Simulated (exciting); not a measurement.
# TaS2: 7 runs along one coordinate

System: TaS2 (P-3m1, 3 atoms in the cell).
Method: Kohn-Sham DFT of a periodic cell, PBE, all-electron LAPW+lo, shipped species files, no spin polarisation (exciting sodium).

The 7 runs differ only in the geometry, by an even scaling of the cell at fixed fractional positions. The structure derives from an entry of the Crystallography Open Database.

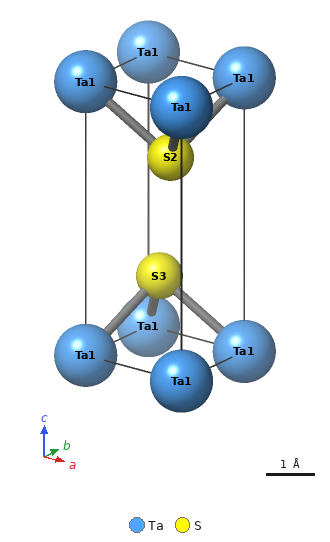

Figure 1. The structure of run 4 (ball-and-stick view of the cell of the calculation, seen slightly off an axis; atoms are numbered from 1 in the order of the input).

### Input of run 4
```
<input>
  <title>TaS2</title>
  <structure speciespath="./" tshift="false">
    <crystal scale="1">
      <basevect>6.330582517496 0.000000000000 0.000000000000</basevect>
      <basevect>-3.165291258748 5.482445280947 0.000000000000</basevect>
      <basevect>0.000000000000 0.000000000000 11.073795090307</basevect>
    </crystal>
    <species speciesfile="Ta.xml" rmt="2.3">
      <atom coord="0.000000000000 0.000000000000 0.000000000000"/>
    </species>
    <species speciesfile="S.xml" rmt="1.9">
      <atom coord="0.666666666700 0.333333333300 0.750000000000"/>
      <atom coord="0.333333333300 0.666666666700 0.250000000000"/>
    </species>
  </structure>
  <groundstate do="fromscratch" ngridk="9 9 5" rgkmax="7.5" gmaxvr="14" lmaxapw="10" lmaxmat="10" lmaxvr="8" xctype="GGA_PBE" stype="Fermi Dirac" swidth="0.00183747" nempty="16" ValenceRelativity="iora*" epsengy="1e-05" epspot="1e-05" maxscl="60" tforce="true" outputlevel="normal"/>
</input>
```

Command:
```bash
OMP_NUM_THREADS=1 exciting_smp
```

Run 2 has the same physical settings and fractional positions; its lattice vectors (Å) are:
```
   3.304724    0.000000    0.000000
  -1.652362    2.861975    0.000000
   0.000000    0.000000    5.780801
```

### Results, with one run withheld

```csv
run,volume per atom (Å³),"free energy per atom, from the lowest run given (meV)"
1,17.845,136.91
2,18.225,?
3,18.605,59.86
4,18.984,34.41
5,19.364,16.26
6,19.744,5.06
7,20.123,0.00
```

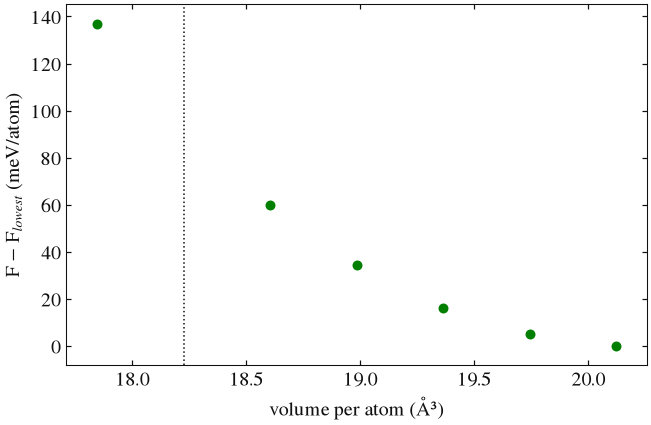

Figure 2. Free energy per atom of the runs given; the dotted line marks run 2.

What should run 2 give?

A cubic polynomial in V^(−2/3) (the Birch–Murnaghan form), fitted to the 6 runs given, misses them by at most 0.05 meV per atom. With x = V^(−2/3) − 0.14002 Å⁻², it reads F = 28.803 + 10608 x + 9.6645e+05 x² + 7.6674e+05 x³ (meV per atom). At run 2 it gives 93.79 meV per atom, and the run itself gives 93.89. The fit has no minimum inside this range.

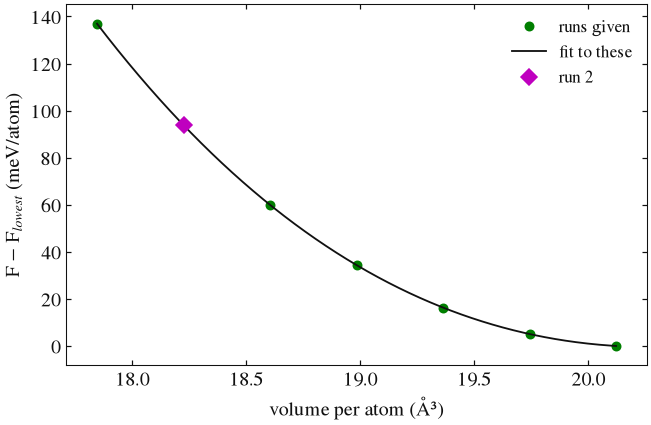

Figure 3. The fit and the withheld run.

### Some lines of the output (run 2)
```
[...]
 Absolute change in total energy   (target) :  0.185101E-03  ( 0.100000E-04)
 Total energy                               :    -16424.61267788
 Fermi energy                               :         0.31633536
 DOS at Fermi energy (states/Ha/cell)       :        50.34114155
 Absolute change in total energy   (target) :  0.215670E-04  ( 0.100000E-04)
 Total energy                               :    -16424.61268596
 Fermi energy                               :         0.31633535
 DOS at Fermi energy (states/Ha/cell)       :        50.34114559
 Absolute change in total energy   (target) :  0.807411E-05  ( 0.100000E-04)
 Total energy                               :    -16424.61268424
 DOS at Fermi energy (states/Ha/cell)       :        50.34114620
 Absolute change in total energy   (target) :  0.171557E-05  ( 0.100000E-04)
 Total energy                               :    -16424.61268435
 DOS at Fermi energy (states/Ha/cell)       :        50.34114594
```

Notes: Spin–orbit coupling is left out, which matters for Ta. The cell holds an odd number of electrons but the run has no spin polarisation.

Wall-clock times with 3 atoms in the input: PBE equation of state (6 runs), 2.5 to 3.3 min each; PBE single point, 2.9 min. They ran on one thread of Intel Xeon Platinum 8488C (Sapphire Rapids). Each time covers all that its run computed. The hosts were shared, so the times are rough.
